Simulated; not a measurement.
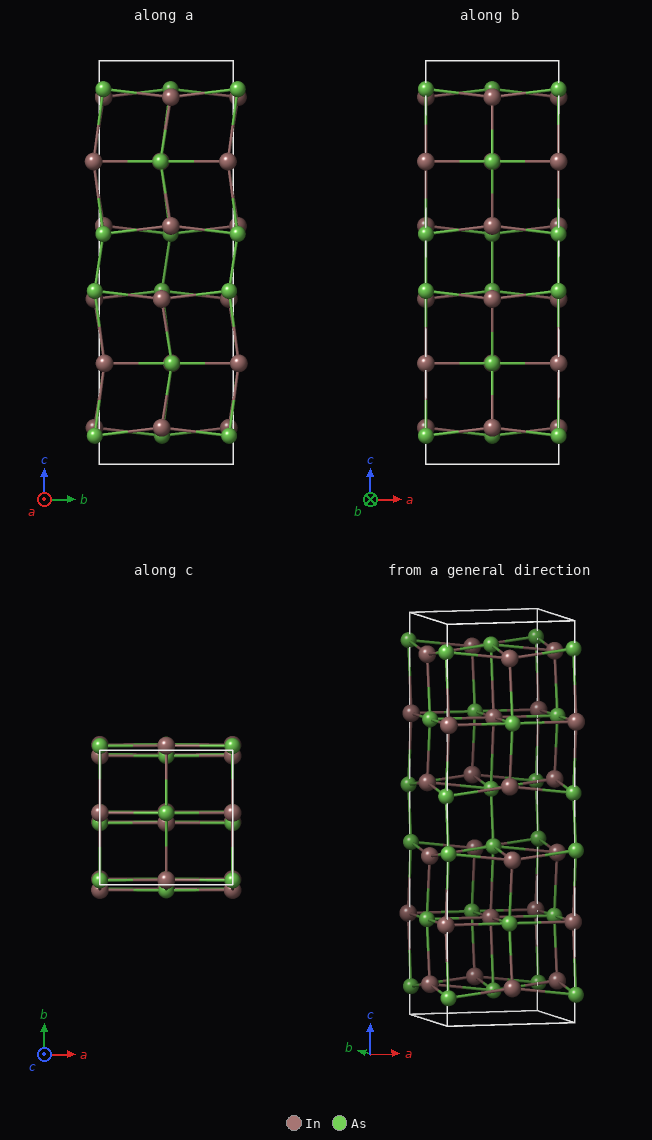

The crystal in a ball-and-stick representation, seen along the a axis, along the b axis, along the c axis and from a general direction. The parallelepiped is the conventional unit cell.

Size of the cell: a = 5.759 Å, b = 5.832 Å, c = 17.524 Å, α = 90.00°, β = 90.00°, γ = 90.00°.

A stick is drawn for As–As up to 2.76 Å, As–In up to 3.39 Å (cut-off distances).

### Determine the stoichiometry.

InAs. The cell holds 12 In, 12 As, counting shared atoms by their share.

### State the lattice type.

Base-centred orthorhombic.

### How far does the bonding extend?

The bonds build a three-dimensional framework.

The model was built from a structure listed in the Materials Project. It is drawn as it came out of a relaxation with the program, DFT PBE, scalar-relativistic, plane waves, PAW.

Timing: the PBE cell relaxation behind this (12 atoms in its input) needed 39 min of wall time on one thread of Arm Neoverse V2, with a peak memory of 1.8 GiB. The host was shared, so the time is rough. The program was a development build.
